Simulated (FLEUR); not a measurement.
## Rb: 5 runs along one coordinate

System: Rb (Im-3m, 1 atom in the cell).
Method: Kohn-Sham DFT of a periodic cell, RPBE, all-electron, no spin polarisation (FLEUR MaX-R8.1 (later development tree)).

The 5 runs differ only in the geometry, by an even scaling of the cell at fixed fractional positions. The structure derives from an entry of the Crystallography Open Database.

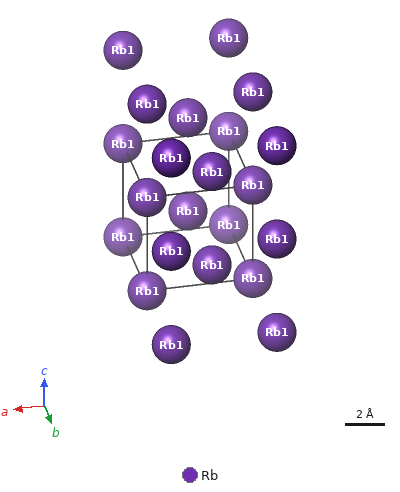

Figure 1. The structure of run 3 (spheres-only view of the cell 2 times as large as that of the calculation, set on its symmetry axes, repeated 1 × 2 × 2, seen at an oblique angle; atoms are numbered from 1 in the order of the input).

### Input of run 3
```
<?xml version="1.0" encoding="UTF-8" standalone="no"?>
<fleurInput fleurInputVersion="0.39">
   <comment>
      Rb                                                                                                  
   </comment>
   <calculationSetup>
      <cutoffs Kmax="4.1" Gmax="12.7" GmaxXC="12.7" numbands="0"/>
      <scfLoop itmax="60" minDistance="0.00001" maxIterBroyd="15" imix="Anderson" alpha="0.05" precondParam="0.0" spinf="2.0" sdNocoIR="T"/>
      <coreElectrons ctail="T" frcor="F" kcrel="0" coretail_lmax="0"/>
      <xcFunctional name="Rpbe" relativisticCorrections="F"/>
      <magnetism jspins="1"/>
      <soc l_soc="F" theta="0.0" phi="0.0" spav="F"/>
      <expertModes spex="0" secvar="F"/>
      <geometryOptimization l_f="F" forcealpha="1.0" forcemix="BFGS" epsdisp="0.00001" epsforce="0.00001"/>
      <ldaU l_linMix="F" mixParam="0.05" spinf="1.0"/>
   </calculationSetup>
   <cell>
      <bzIntegration valenceElectrons="9.0" mode="hist" fermiSmearingEnergy="0.00183747">
         <kPointListSelection listName="default-1"/>
         <!-- k-points included here -->
         <xi:include xmlns:xi="http://www.w3.org/2001/XInclude" href="kpts.xml"> </xi:include>
      </bzIntegration>
      <!-- symmetry operations included here -->
      <xi:include xmlns:xi="http://www.w3.org/2001/XInclude" href="sym.xml"> </xi:include>
      <bulkLattice scale="1.0">
         <bravaisMatrix>
            <row-1>   -5.2959574641914999     5.2959574641914999     5.2959574641914999</row-1>
            <row-2>    5.2959574641914999    -5.2959574641914999     5.2959574641914999</row-2>
            <row-3>    5.2959574641914999     5.2959574641914999    -5.2959574641914999</row-3>
         </bravaisMatrix>
      </bulkLattice>
   </cell>
   <atomSpecies>
      <species name="Rubidium (Rb)" element="Rb" atomicNumber="37">
         <mtSphere radius="2.66" gridPoints="879" logIncrement="0.014"/>
         <atomicCutoffs lmax="11" lnonsphr="8"/>
         <electronConfig flipSpins="F">
            <coreConfig>(1s1/2) (2s1/2) (2p1/2) (2p3/2) (3s1/2) (3p1/2) (3p3/2) (3d3/2) (3d5/2)</coreConfig>
            <valenceConfig>(4s1/2) (4p1/2) (4p3/2) (5s1/2)</valenceConfig>
            <stateOccupation state="(5s1/2)" spinUp="0.500000" spinDown="0.500000"/>
         </electronConfig>
         <energyParameters s="5" p="4" d="4" f="4"/>
         <lo type="SCLO" l="0" n="4" eDeriv="0"/>
         <lo type="HELO" l="1" n="5" eDeriv="0"/>
         <lo type="HELO" l="1" n="5" eDeriv="1"/>
         <lo type="SCLO" l="2" n="4" eDeriv="2"/>
         <lo type="SCLO" l="3" n="4" eDeriv="2"/>
      </species>
   </atomSpecies>
   <atomGroups>
      <atomGroup species="Rubidium (Rb)">
         <relPos label="                   1">.0000000000 .0000000000 .0000000000</relPos>
         <force calculate="T" relaxXYZ="TTT"/>
      </atomGroup>
   </atomGroups>
   <output dos="F" band="F" slice="F">
      <checks vchk="F" cdinf="F"/>
      <bandDOS minEnergy="-.5*Htr" maxEnergy="0.5*Htr" sigma="0.015" storeEVData="T"/>
      <vacuumDOS vacdos="F" integ="F" star="F" nstars="0" locx1="0.0" locy1="0.0" locx2="0.0" locy2="0.0" nstm="0" tworkf="0.0"/>
      <unfoldingBand unfoldBand="F" supercellX="1" supercellY="1" supercellZ="1"/>
      <plotting iplot="0" polar="F">
         <plot TwoD="T" vec1="  1.0  0.0  0.0" vec2="  0.0  1.0  0.0" vec3="  0.0  0.0  1.0" zero="  0.0  0.0  0.0" file="plot"/>
      </plotting>
      <chargeDensitySlicing numkpt="0" minEigenval="0.0" maxEigenval="0.0" nnne="0" pallst="F"/>
      <specialOutput eonly="F"/>
      <moessbauerParams electricFieldGradient="T" isomerShift="T" coreHyperfine="T" valenceHyperfine="T"/>
      <magneticCircularDichroism mcd="F" energyLo="-10.0" energyUp="0.0"/>
   </output>
  <!-- We include the file relax.xml here to enable relaxations (see documentation) -->
  <xi:include xmlns:xi="http://www.w3.org/2001/XInclude" href="relax.xml"> <xi:fallback/> </xi:include>
</fleurInput>
```

Lattice vectors (Å) and fractional positions of run 3:
```
  -2.802500    2.802500    2.802500
   2.802500   -2.802500    2.802500
   2.802500    2.802500   -2.802500
Rb  0.000000  0.000000  0.000000
```

Run 4 has the same physical settings and fractional positions; its lattice vectors (Å) are:
```
  -2.839379    2.839379    2.839379
   2.839379   -2.839379    2.839379
   2.839379    2.839379   -2.839379
```

### Results, with one run withheld

```csv
run,volume per atom (Å³),"free energy per atom, from the lowest run given (meV)"
1,82.761,26.54
2,84.522,19.93
3,88.043,9.54
4,91.565,?
5,93.326,0.00
```

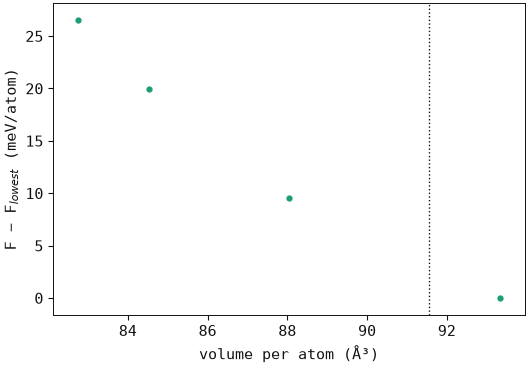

Figure 2. Free energy per atom of the runs given; the dotted line marks run 4.

Fit the runs given and predict run 4.

A quadratic polynomial in V^(−2/3) (the Birch–Murnaghan form), fitted to the 4 runs given, misses them by at most 0.01 meV per atom. With x = V^(−2/3) − 0.05093 Å⁻², it reads F = 12.237 + 6999.3 x + 7.4762e+05 x² (meV per atom). At run 4 it gives 2.47 meV per atom, and the run itself gives 2.47. The fit has no minimum inside this range.

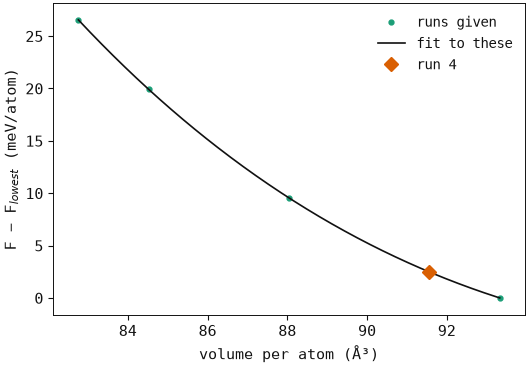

Figure 3. The fit and the withheld run.

### Output (run 4)
```
Welcome to FLEUR        (www.flapw.de)
      MaX-Release 8.1          (www.max-centre.eu)

 ========== k-point set info ==========
 Selected k-point list: default-1
 k-point list type: mesh
 7 x 7 x 7
 Number of k points: 20

 ------------Calculation Setup---------------------------
 Number of MPI-tasks      :            1
 Number of PE/node        :            1
 Number of OMP-threads    :            1
 Most efficient MPI parallelization for:
           1           2           4           5          10          20
 Additional eigenvalue parallelization possible
 Number of basis functions:          762
 Approximate size of matrices (H+S) per k-point:         0.009 GB
 --------------------------------------------------------

 Iteration:     1   Distance:       0.84357941 me/bohr^3

 Iteration:     2   Distance:       0.79958463 me/bohr^3

 Iteration:     3   Distance:       0.30644844 me/bohr^3

 Iteration:     4   Distance:       0.22625667 me/bohr^3

 Iteration:     5   Distance:       0.07314818 me/bohr^3

 Iteration:     6   Distance:       0.02783203 me/bohr^3

 Iteration:     7   Distance:       0.02077953 me/bohr^3

 Iteration:     8   Distance:       0.00194748 me/bohr^3

 Iteration:     9   Distance:       0.00116021 me/bohr^3

 Iteration:    10   Distance:       0.00026114 me/bohr^3

 Iteration:    11   Distance:       0.00002166 me/bohr^3

 Iteration:    12   Distance:       0.00002148 me/bohr^3

 Iteration:    13   Distance:       0.00000187 me/bohr^3

 ********************************************************************
 Run finished successfully
 Stop message:
   all done
 ********************************************************************
```

Wall times: RPBE equation of state (4 runs), 32 to 39 s each; RPBE band structure, 42 s. They ran on one thread of Arm Neoverse V2. Launch command of the longest: `inpgen -f crystal.txt -profile fastHighL; fleur_MPI; fleur_MPI (bands)`. The times give a sense of scale, and aren't a controlled comparison. The hosts were shared, so the times are rough.
